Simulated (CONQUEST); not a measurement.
**Run report: Ge, single-point calculation at one volume of an equation of state**

The run: single-point calculation at one volume of an equation of state of Ge (Cmcm, 4 atoms in the cell). Method and program: Kohn-Sham DFT of a periodic cell, PBEsol, PseudoDojo NC PBEsol, no spin polarisation (CONQUEST 1.3).

The structure derives from a Materials Project entry. It belongs to a series of runs on one base structure; here: volume scaled by 0.94.

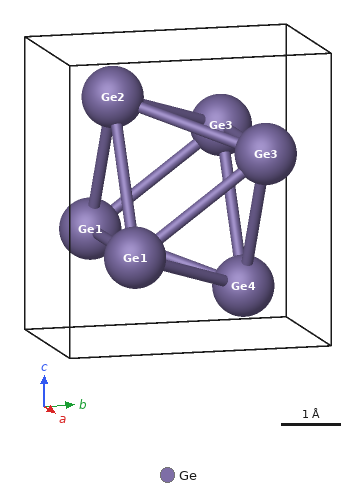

**Figure 1.** The input geometry (ball-and-stick view of the cell of the calculation, seen slightly off an axis; atoms are numbered from 1 in the order of the input).

Results in brief

```csv
quantity,value
outcome,converged
space group (tolerance 0.01 Å),Cmcm (63)
electrons treated,56
free energy,−9706.5052 eV
Fermi energy,−4.496 eV
gap on the k-point mesh,none (metallic)
pressure,9.16 GPa
largest force (length of the vector),0.034 eV/Å
hardware,"1 thread of Intel Xeon (Granite Rapids), 32 GiB of memory available, shared host"
wall time,52 s
peak memory,0.89 GiB
```

Input file
```
IO.Title Ge
IO.Coordinates coords.dat
IO.FractionalAtomicCoords T
IO.Iprint 2
IO.Iprint_init 1
General.NumberOfSpecies 1
General.PseudopotentialType hamann
AtomMove.TypeOfRun static
AtomMove.FullStress T
Grid.PointsAlongX 32
Grid.PointsAlongY 48
Grid.PointsAlongZ 60
DM.SolutionMethod diagon
Diag.MPMesh T
Diag.GammaCentred T
Diag.MPMeshX 9
Diag.MPMeshY 6
Diag.MPMeshZ 5
Diag.kT 0.00183747
minE.SCTolerance 1e-6
SC.MaxIters 100
IO.AtomChargeOutput T
%block ChemicalSpeciesLabel
1 72.610 Ge
%endblock
```

Run as:
```bash
OMP_NUM_THREADS=1 Conquest
```

What the program printed
```
Simulation cell dimensions:     5.5092 a0 x     8.7515 a0 x     9.6063 a0

      Atomic coordinates (a0)
         Atom         X         Y         Z  Species
            1    0.0000    2.1879    3.2032        1
            2    2.7546    2.1879    8.0064        1
            3    0.0000    6.5636    6.4031        1
            4    2.7546    6.5636    1.6000        1

         Monkhorst-Pack mesh:   9 x   6 x   5 gamma-centred
        This calculation includes non-local pseudopotentials,
         with a maximum core radius of      7.09479220

    Job title: Ge
    Job to be run: static calculation

    Ground state search:
      Support functions represented with PAO basis
      1:1 PAO to SF mapping
      Non-spin-polarised electrons
      Solving for the K matrix using diagonalisation
      Using Fermi-Dirac smearing

    Integration grid size:     32 x   48 x   60

    Integration grid spacing:  0.172 a0 x 0.182 a0 x 0.160 a0

    Number of species:  1
    --------------------------------------------------------
    |   #  mass (au)  Charge (e)  SF Rad (a0)  NSF  Label  |
    --------------------------------------------------------
    |   1     72.610      14.000        7.293   18  Ge     |
    --------------------------------------------------------
          SCF tolerance:                 0.00000100
          SCF iterations:               100

    LibXC version:  6. 2. 2
    Using the GGA functional Perdew, Burke & Ernzerhof SOL
    Using the GGA functional Perdew, Burke & Ernzerhof SOL

           radial cut-off to be used is taken to be max PAO cut-off radius for this species:    7.094792

           greatest ang. mom. for making density from PAOs:  2
    Minimum blocs/proc is     1440. Maximum blocs/proc is     1440
    set_atom_dens: In set_atomic_density, electrons :      56.000000000000
 matrix_size & matrix_size_padH =           72          72

    Screened ion int: energy:    -280.825173380214 Ha

    new_SC_potl: Starting.  Tolerance:  0.10000E-05

    PulayMixSC: Starting Pulay mixing, A_up =  0.500 A_dn =  0.500
    PulayMixSC: Spin non-polarised calculation.
          Harris-Foulkes Energy            :      -356.715638306130359 Ha
          GroundState Energy (E-(1/2)TS)   :      -356.715827671861291 Ha
          Free Energy (E-TS)               :      -356.716017037592223 Ha
          DFT Total Energy                 :      -356.704066155876831 Ha
          Total number of electrons        :        56.000000000000377
    PulayMixSC: Pulay iteration     1 residual:              0.10280E-02
          Harris-Foulkes Energy            :      -356.708010663622133 Ha
          GroundState Energy (E-(1/2)TS)   :      -356.708194989187859 Ha
          Free Energy (E-TS)               :      -356.708379314753586 Ha
          DFT Total Energy                 :      -356.706806929847460 Ha
          Total number of electrons        :        56.000029070650086
    PulayMixSC: Pulay iteration     2 residual:              0.32453E-03
          Harris-Foulkes Energy            :      -356.707125045605721 Ha
          GroundState Energy (E-(1/2)TS)   :      -356.707306325955187 Ha
          Free Energy (E-TS)               :      -356.707487606304710 Ha
          DFT Total Energy                 :      -356.707124551780339 Ha
          Total number of electrons        :        56.000048500872978
    PulayMixSC: Pulay iteration     3 residual:              0.36732E-04
          Harris-Foulkes Energy            :      -356.707125544353460 Ha
          GroundState Energy (E-(1/2)TS)   :      -356.707306682318347 Ha
          Free Energy (E-TS)               :      -356.707487820283234 Ha
          DFT Total Energy                 :      -356.707125504055796 Ha
          Total number of electrons        :        56.000053788282827
    PulayMixSC: Pulay iteration     4 residual:              0.24834E-05
          Harris-Foulkes Energy            :      -356.707125181092351 Ha
          GroundState Energy (E-(1/2)TS)   :      -356.707306364900489 Ha
          Free Energy (E-TS)               :      -356.707487548708627 Ha
          DFT Total Energy                 :      -356.707125172632743 Ha
          Total number of electrons        :        56.000055585837288
    PulayMixSC: Pulay iteration     5 residual:              0.10413E-05
          Harris-Foulkes Energy            :      -356.707125295869901 Ha
          GroundState Energy (E-(1/2)TS)   :      -356.707306471472350 Ha
          Free Energy (E-TS)               :      -356.707487647074799 Ha
          DFT Total Energy                 :      -356.707125295813114 Ha
          Total number of electrons        :        56.000055131190109
    PulayMixSC: Pulay iteration     6 residual:              0.10842E-06
    PulayMixSC: Reached SCF tolerance of  0.10842E-06 after      6 iterations
      | Number of electrons      =        56.000055
      |* band energy as 2Tr[K.H] =       -49.058775184160936 Ha
      |  screened ion-ion energy =      -280.825173380214437 Ha
      |  Ha correction           =         1.582152099820179 Ha
      |  XC correction           =       -28.405329844972417 Ha
      | GS Energy as E-(1/2)TS   =      -356.707306471472350 Ha
      | Free Energy as E-TS      =      -356.707487647074799 Ha
      |* Harris-Foulkes energy   =      -356.707125295869901 Ha
      |* DFT total energy        =      -356.707125295813114 Ha
      |  estimated accuracy      =        -0.000000000056787 Ha

    force: Forces on atoms (Ha/a0)
    force:  Atom   X              Y              Z
    force:     1   0.0000000000   0.0000000000  -0.0006569528
    force:     2  -0.0000000000  -0.0000000000  -0.0006569528
    force:     3   0.0000000000   0.0000000000   0.0006569528
    force:     4  -0.0000000000   0.0000000000   0.0006569528

    force: Maximum force :        0.00065695(Ha/a0) on atom         2 in z direction
    force: Force Residual:        0.00065695 Ha/a0
    force: Total stress:         -5.77195461     0.00000000     0.00000000 GPa
                             0.00000000   -14.06585756     0.00000000
                             0.00000000    -0.00000000    -7.63655641
    force: Average pressure:      9.15812286 GPa

    force: Finished force
    get_E_and_F: Change in energy during last step of electronic optimisation: -0.11478E-06

    BIBLIOGRAPHY: Please consider citing the following references in the conquest.bib file

    CONQUEST:         Bowler2002pt, Miyazaki2004, Nakata2020
    Basis:            Bowler2019
    DM:               Bowler:2006xr
    Pseudopotentials: Hamann2013, Bowler2019
    XC references from LibXC:
```

File coords.dat
```
    5.5092167399     0.0000000000     0.0000000000
    0.0000000000     8.7514863983     0.0000000000
    0.0000000000     0.0000000000     9.6063165459
4
  0.0000000000   0.2500000000   0.3334466300 1 T T T
  0.5000000000   0.2500000000   0.8334466300 1 T T T
  0.0000000000   0.7500000000   0.6665533700 1 T T T
  0.5000000000   0.7500000000   0.1665533700 1 T T T
```
